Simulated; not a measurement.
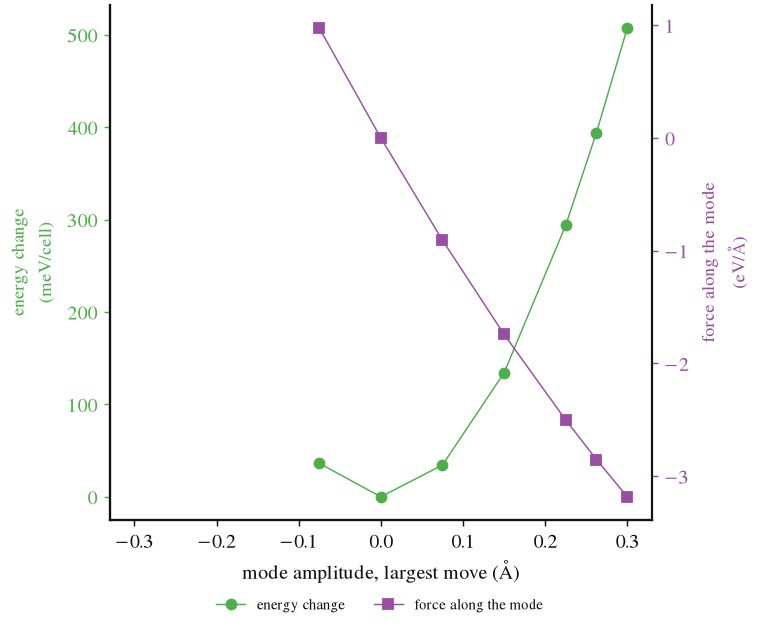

The picture above shows the energy change and force along the mode against mode amplitude for Al₂O₃, space group R3m (No. 160).

Starting cell:
```xyz
5
Lattice="1.4941 0.8626 5.7180 -1.4941 0.8626 5.7180 0.0000 -1.7252 5.7180" Properties=species:S:1:pos:R:3 pbc="T T T"
Al    0.0000    0.0000   13.8436
Al    0.0000    0.0000    5.2604
O     0.0000    0.0000   16.6712
O     0.0000    0.0000    7.1685
O     0.0000    0.0000    3.3204
```

Displacement pattern for amplitude 1 (x, y, z for each atom, in the order of the cell):
```
atom     x      y     z
 Al1  0.00   1.00  0.00
 Al2  0.00  -0.90  0.00
  O3  0.00  -0.85  0.00
  O4  0.00   0.28  0.00
  O5  0.00   0.40  0.00
```

Calculation: a normal mode of the cell frozen into a crystal at growing amplitude, by plane-wave density functional theory with PAW datasets, free energies less that of the undisturbed cell; scalar-relativistic. Level: LDA, no spin polarisation.

wave cutoff 420 eV; k mesh 12×12×12; occupations Gaussian; smearing width 0.05 eV; k shift (0, 0, 0) (mesh steps); start relaxed.

The points at mode amplitude −0.3000 Å, −0.2250 Å and −0.1500 Å are left out of the plot. What values does the calculation give there?

```json
{"mode amplitude, largest move (Å)": "-0.3000", "energy change (meV/cell)": "617.8", "force along the mode (eV/Å)": "4.29"}
{"mode amplitude, largest move (Å)": "-0.2250", "energy change (meV/cell)": "340.3", "force along the mode (eV/Å)": "3.12"}
{"mode amplitude, largest move (Å)": "-0.1500", "energy change (meV/cell)": "148.0", "force along the mode (eV/Å)": "2.02"}
```

Run times: 10 of the runs behind this (LDA single point; inputs of 5 atoms) needed 21 to 28 s of wall time each (median 27 s), on 2 threads of Intel Xeon at 2.5 GHz (Skylake/Cascade Lake). Launch command: `dft run input.yaml --threads 2 --pin off --max-ram 5120MiB --backend cpu --events-out ev --progress --plain --runs-dir out`. The hosts were shared, so the times are rough. The program was a development build.
